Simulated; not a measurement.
**TlF: densities and their changes**

Space group I4/mmm; the calculation finds a residual pressure of about 2 GPa at this fixed cell.

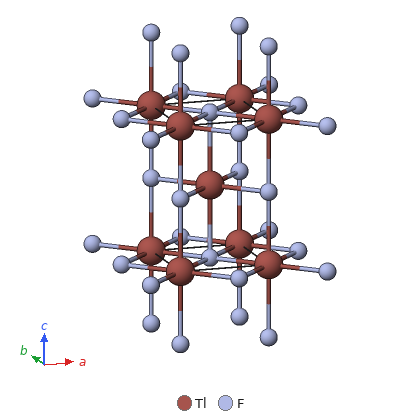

The conventional cell.

Input

```
crystal:
  lattice:
    - [3.804, 0.0, 0.0]
    - [0.0, 3.804, 0.0]
    - [-1.902, -1.902, 3.06]
  atoms:
    - { symbol: Tl, position: [0.0, 0.0, 0.0] }
    - { symbol: F, position: [0.5, 0.5, 0.0] }
basis:
  ecutwfc: 500
  fft_grid_basis: typed
kpoints:
  mp_grid: { grid: [10, 10, 10] }
hamiltonian:
  xc: pbe
  pseudopotentials: { kind: paw }
scf:
  occupations: { method: gaussian, width: 0.05 }
output:
  forces: true
  stress: true
  eigenvalues: true
  bader: true
  write_density: true
  volumetric_format: npy
  elf: true
```

Launched as:

```sh
dft run input.yaml --threads 1 --pin off --max-ram 2560MiB --backend cpu --events-out ev --progress --plain --runs-dir out
```

The picture shows the conventional cell (a = 3.80 Å, b = 3.80 Å, c = 6.12 Å, α = 90.00°, β = 90.00°, γ = 90.00°).

These are results of an electronic-structure code, DFT PBE, scalar-relativistic, plane waves, PAW, not measurements.

Core electrons are frozen (PAW), so the maps are meaningful between the atoms, not at the nuclei.

## 1. Bonding charge

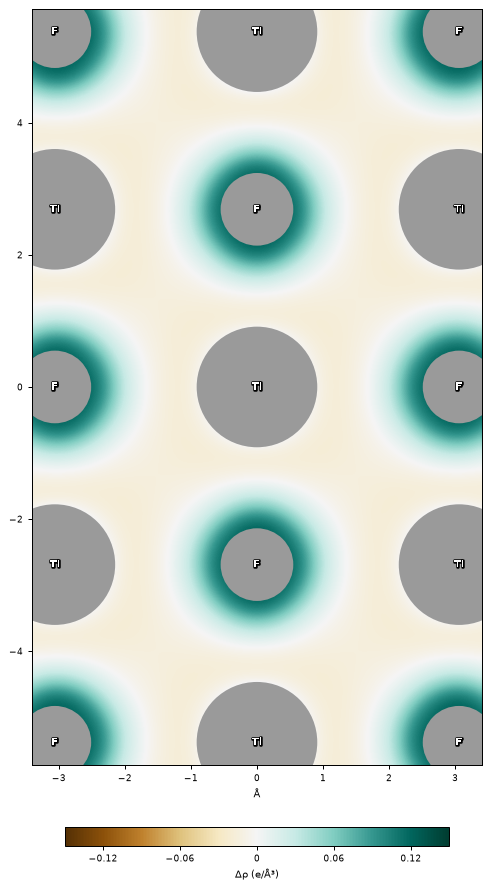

Deformation density (self-consistent density less superposed neutral spherical atoms): a map on the (11̄0) plane of the conventional cell, with grey discs over the atomic cores. Cores are masked to 0.9 Å (Tl) and 0.6 Å (F).

Describe the bonding charge.

Answer. Over the whole cell, outside the masked cores, the largest gain lies at the edge of the masked core of F, and the largest loss, 0.018 e/Å³, lies 1.4 Å from a thallium nucleus and 2.0 Å from a fluorine one.
- The rearranged charge, half the integral of |Δρ|, is about 0.21 e an atom.
- Bader charges: Tl +0.81 and F −0.81 e.

## 2. States by energy

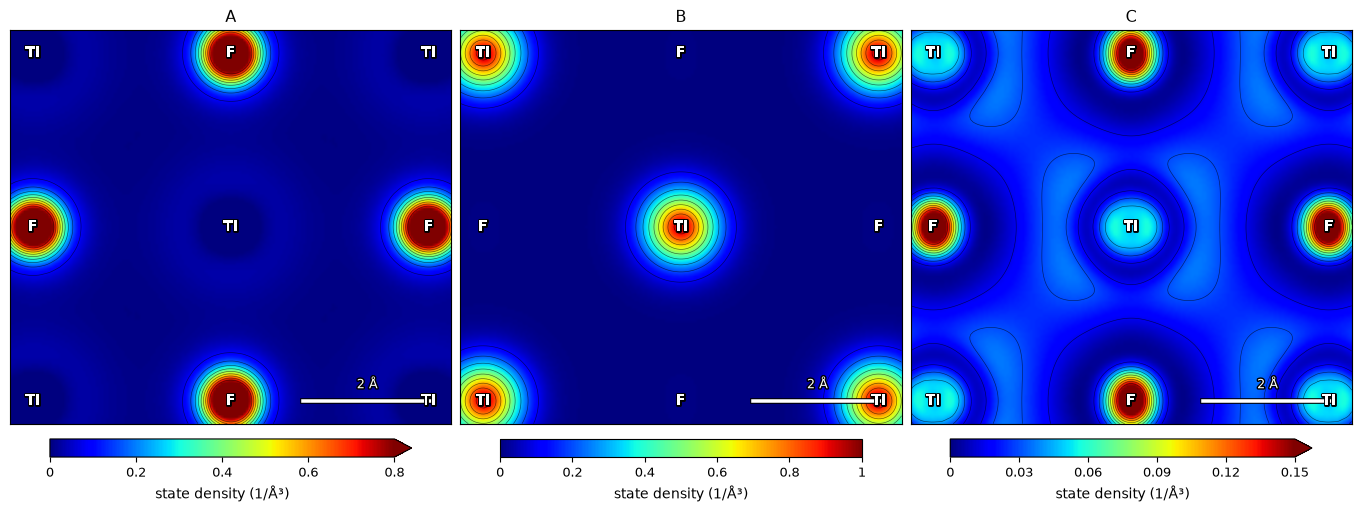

TlF: densities of the states in three energy windows, on the (11̄0) plane of the conventional cell.

Match the panels to the energy ranges (zero at the valence-band maximum): −9.66 to −9.24 eV, −5.2 to 0.0 eV and +2.0 to +2.6 eV.

Answer. Panel A: −5.2 to 0.0 eV, the whole upper valence band, mainly F 2p (70 %) and Tl 6s (20 %).
Panel B: −9.66 to −9.24 eV, a separate group of bands, mainly Tl 5d (over 95 %).
Panel C: +2.0 to +2.6 eV, the bottom of the conduction band, mainly Tl 6p (85 %).
The characters are Löwdin shares on a minimal set of atomic orbitals.

## 3. Taking out a sublattice

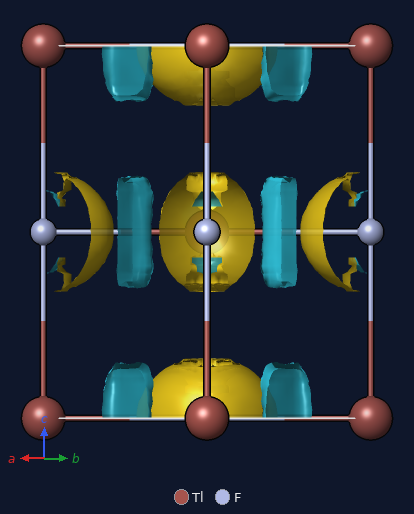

Density of the crystal less the densities of its Tl sublattice and of the rest (F), each computed alone with the atoms in place (the rest with spin, the Tl sublattice without): yellow surfaces at +0.02 and cyan ones at −0.02 e/Å³, in the conventional cell seen along [110] (the regions close to the nuclei are left out). Cores are masked to 0.9 Å (Tl) and 0.6 Å (F).

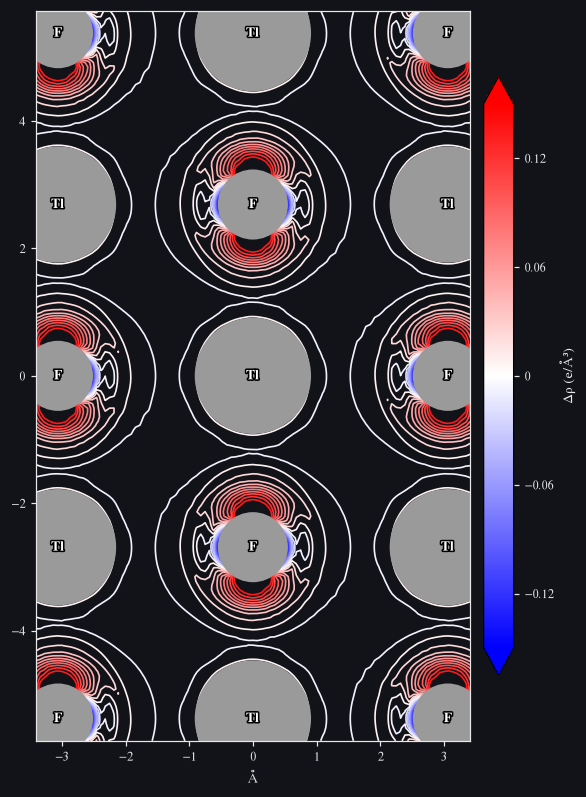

Also shown: a map on the (11̄0) plane of the conventional cell, with grey discs over the atomic cores.

How does charge move when the Tl sublattice is put in?

Answer. Over the whole cell, outside the masked cores, the largest gain lies at the edge of the masked core of F, and the largest loss lies at the edge of the masked core of F. About 0.5 e is rearranged for each Tl atom. By Bader's partition Tl carries +0.81 e, so it gives electrons to the rest.

How much energy binds the Tl sublattice to the rest, with both frozen?

Answer. E(crystal) − E(Tl sublattice) − E(rest) is −4.9 eV for each Tl atom (negative: bound). The references are the frozen sublattices, not the elements, so this isn't a formation energy. A moment in a sublattice run without spin would make it less negative.

## 4. Putting it together

Charge passes from Tl (Pauling electronegativity 1.62) to F (3.98), the direction that the scale predicts; the Bader charges fall short of whole formal charges, as they usually do.

Run times: 25 s (base cell), 7.4 s (state densities), 20 s (the rest) and 11 s (sublattice Tl), on 1 thread of Arm Neoverse N1, with other jobs on the host.
